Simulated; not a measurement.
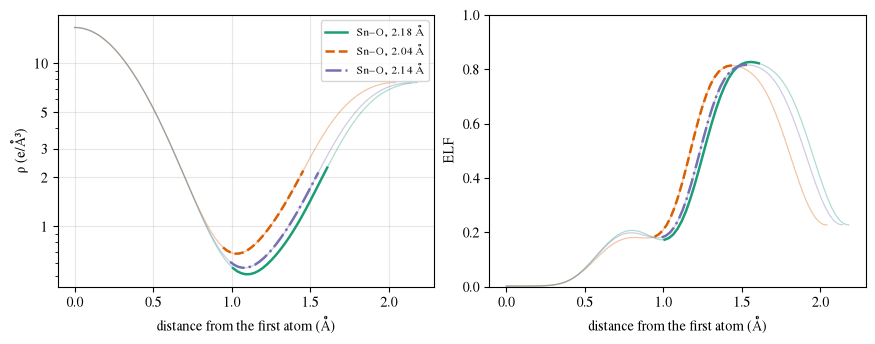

*SnO. Valence charge density (pseudo) and ELF along straight lines between neighbouring atoms. Thin, pale parts lie inside the atomic spheres.*

Space group P1; a structure from a database of computed crystals, not necessarily the ambient phase; changed on purpose from its base cell (all atoms moved at random (sigma 0.03 A a component), cell strained at random (sigma 0.01)); not relaxed (largest force 1.2 eV/Å).

These are results of an electronic-structure code, DFT r2SCAN, scalar-relativistic, plane waves, PAW, not measurements.

The density is the valence pseudo-density of a PAW calculation; it isn't the true density close to the nuclei.

What can be read from the curves?

Answer. Sn–O (2.18 Å): ρ is about 0.51 e/Å³ halfway; the ELF peaks at about 0.85 in the valence shell of O, 0.6 Å from its nucleus, and is about 0.20 at the midpoint (no shared electron pair shows on this line).
Sn–O (2.04 Å): ρ at the midpoint is about 0.68 e/Å³; the ELF peaks at about 0.80 in the valence shell of O, 0.6 Å from its nucleus, and is about 0.25 at the midpoint (no localised pair shows between them).
Sn–O (2.14 Å): ρ at the midpoint is about 0.56 e/Å³; the ELF peaks at about 0.80 in the valence shell of O, 0.6 Å from its nucleus, and is about 0.20 at the midpoint: no shared electron pair shows on this line.

The r2SCAN single point behind this (4 atoms in its input) needed 67 s on 2 threads of Intel Xeon at 2.5 GHz (Skylake/Cascade Lake), with a peak memory of 0.67 GiB. Command: `dft run input.yaml --threads 2 --pin off --max-ram 5120MiB --backend cpu --events-out ev --progress --plain --runs-dir out`. The host was shared with other jobs. The program was a development build.
